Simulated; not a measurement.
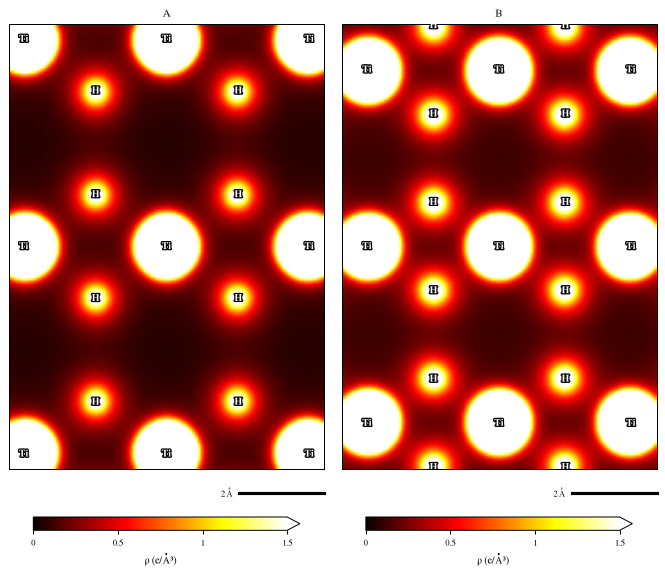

TiH$_{2}$. The valence charge density (pseudo) of two cells that differ in size and shape, on the (110) plane of each (indices in the axes of the calculation cell), at one length scale and on one colour scale: A has 9.1 Å³ an atom and B 6.6.

Space group I4/mmm; computed without spin polarisation.

These are results of an electronic-structure code, DFT r2SCAN, scalar-relativistic, plane waves, PAW, not measurements.

The density is the valence pseudo-density of a PAW calculation; it isn't the true density close to the nuclei.

The larger cell:

```xyz
3
Lattice="-1.7242 1.7242 2.3042 1.7242 -1.7242 2.3042 1.7242 1.7242 -2.3042" Properties=species:S:1:pos:R:3 pbc="T T T"
Ti    0.0000    0.0000    0.0000
H     0.0000    1.7242    1.1521
H     1.7242    0.0000    1.1521
```

The smaller cell: a = 3.102 Å, b = 3.102 Å, c = 3.102 Å, α = 123.48°, β = 123.48°, γ = 84.07°.

> What does the compression do to the bonding and the properties?

From the larger cell to the smaller, the shortest Ti–H contact goes from 2.07 to 1.87 Å, and the density at its midpoint from 0.3 to 0.52 e/Å³; the pressure goes from −23 to 12 GPa.

Timing: of two timed runs behind this (r2SCAN single point; inputs of 3 atoms), the shorter needed 23 s of wall time and the longer 34 s, on one thread of Arm Neoverse V1. Launch command: `dft run input.yaml --threads 1 --pin off --max-ram 2560MiB --backend cpu --events-out ev --progress --plain --runs-dir out`. The hosts were shared, and the program was a development build.
